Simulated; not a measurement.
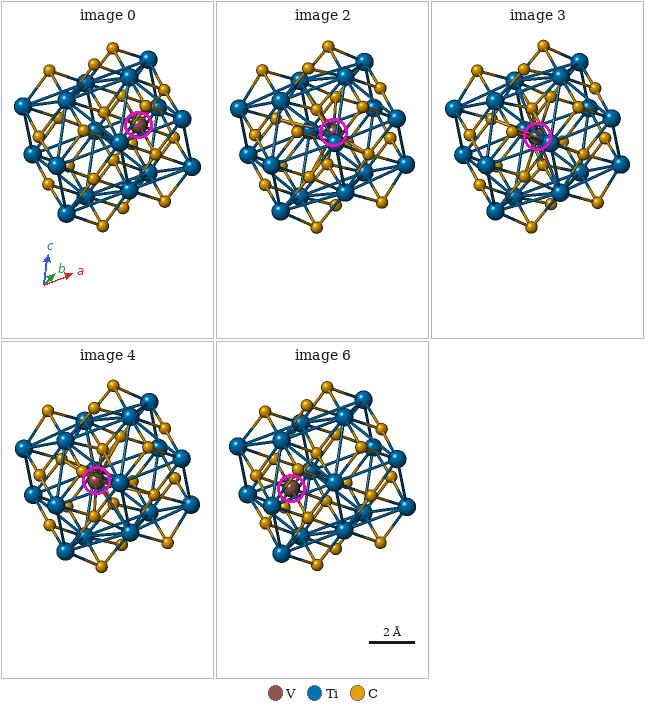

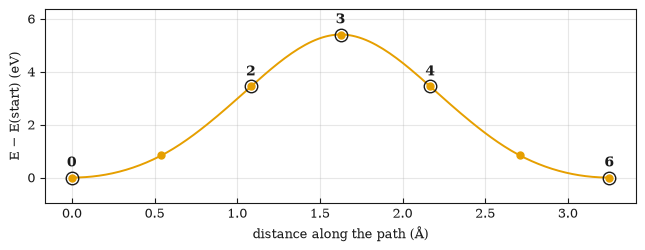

A search for the minimum-energy path of a defect cell of composition Ti₆VC₈ (15 atoms in the cell) by the nudged elastic band. Images are numbered from 0 (start) to 6 (end). Style: ball-and-stick. Shown: the atoms within 4.5 Å of the middle of the path, slightly off an axis. The moving atom is ringed, with any periodic copies. Bonds to atoms that aren't drawn are left out.

The calculation used DFT PBE, scalar-relativistic, plane waves, PAW. Settings: plane-wave cutoff 420 eV; k-point mesh 5 × 5 × 5; Gaussian smearing 0.1 eV; 5 movable images; climbing image.

Q: Read off the barrier and say what moves.

A: The two ends have the same energy, and the highest point, image 3, lies 5.41 eV above the start. The V atom travels furthest, 3.06 Å from end to end, along −a, on a straight line. At the highest image its nearest neighbour (C) is 1.81 Å away, against 2.12 Å at the start, and the surrounding atoms stand up to 0.29 Å off the mean of their end positions. The band converged in 6 iterations. The largest component of the band force went from 8.3 to 0.015 eV/Å. The climbing image converged on the top of the path. Its curvatures weren't checked.

Limits of the set-up: the periodic images lie only 6.1 Å apart, so the values are limited by the cell's size.

Run time: the PBE path search behind this (15 atoms in its input) took 25 min (wall time) on 4 threads of Intel Xeon at 2.5 GHz (Skylake/Cascade Lake), with a peak memory of 3.2 GiB. Launch command: `dft run input.yaml --threads 4 --pin off --max-ram 10240MiB --backend cpu --events-out ev --progress --plain --runs-dir out`. The host was shared with other jobs. The program was a development build.
